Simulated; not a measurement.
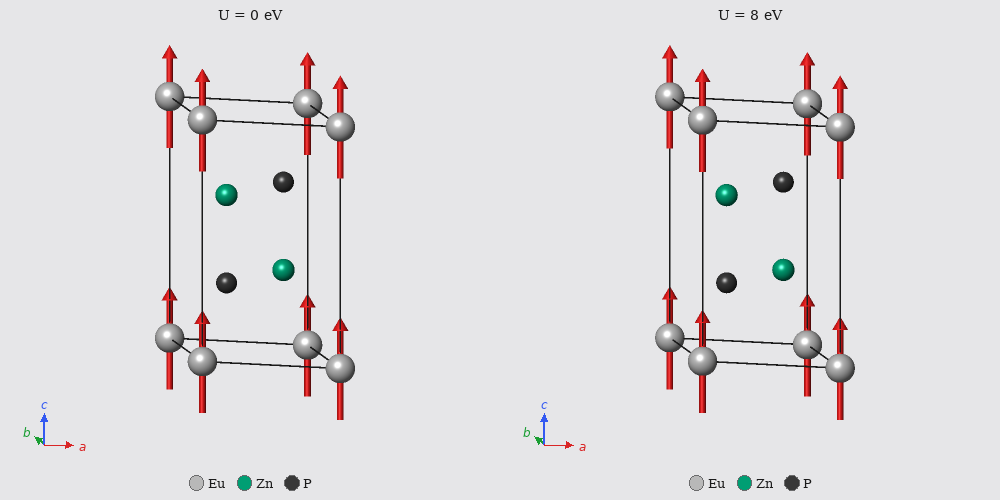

EuZn₂P₂, CaAl₂Si₂ type, space group P-3m1 (No. 164), a = 4.064 Å, b = 4.064 Å, c = 6.911 Å, α = 90.00°, β = 90.00°, γ = 120.00°. The run's cell of 5 atoms at the smallest and the largest U, with site moments above 0.25 μB as arrows (red up, blue down). The cell is a structure listed in the Materials Project.

One fixed geometry was run with a growing Hubbard U on Eu f. Alike in all runs: unnamed code; functional PBEsol; potentials built-in PAW; cutoff 420 eV; k mesh 8 × 8 × 4 on the run's cell of 5 atoms; occupations fermi-dirac, width 0.05 eV; collinear spin, ferromagnetic start; no spin-orbit coupling.

| U (eV) | gap (eV) | mean size of the moment on Eu (μB) | pressure (GPa) |
| --- | --- | --- | --- |
| 0 | metal | 6.72 | -3.2 |
| 1 | ? | ? | ? |
| 2 | metal | 6.79 | -2.5 |
| 3 | metal | 6.81 | -2.2 |
| 4 | metal | 6.83 | -2.0 |
| 5 | 0.07 | 6.84 | -1.8 |
| 6 | 0.14 | 6.85 | -1.6 |
| 8 | 0.22 | 6.87 | -1.4 |

**What would you expect at U = 1 eV?**

At U = 1 eV the run gave no gap, 6.76 μB on Eu and a pressure of -2.8 GPa. A straight line between the neighbouring rows gives 6.75 μB, which is close.

**Where does the gap open?**

Between U = 4 and 5 eV; it reaches 0.22 eV at U = 8 eV.

Total energies at different U can't be compared. Each run keeps the state that it reached from its start, which need not be the lowest. Gaps are the least found on the k-mesh, which misses some points of high symmetry; where the band edges lie there, the true gap is smaller, at times by an eV.

Caveat: semilocal functionals without U treat localised f shells poorly, and where the shell is open runs can settle in different occupations; gaps of a few tenths of an eV or less are fragile: at this level of theory the bands may already be inverted off the mesh, while measured gaps, where the compound is known, are often wider than semilocal functionals give.

Wall-clock times with 5 atoms in the input: PBEsol band structure, 34 s; PBEsol+U band structure (7 runs), 30 to 46 s each. They ran on 2 threads of Arm Neoverse V2. Launch command: `dft run input.yaml --threads 2 --pin off --max-ram 5632MiB --backend cpu --events-out ev --progress --plain --runs-dir out`. This isn't a like-for-like benchmark. The hosts were shared, so the times are rough. The program was a development build.
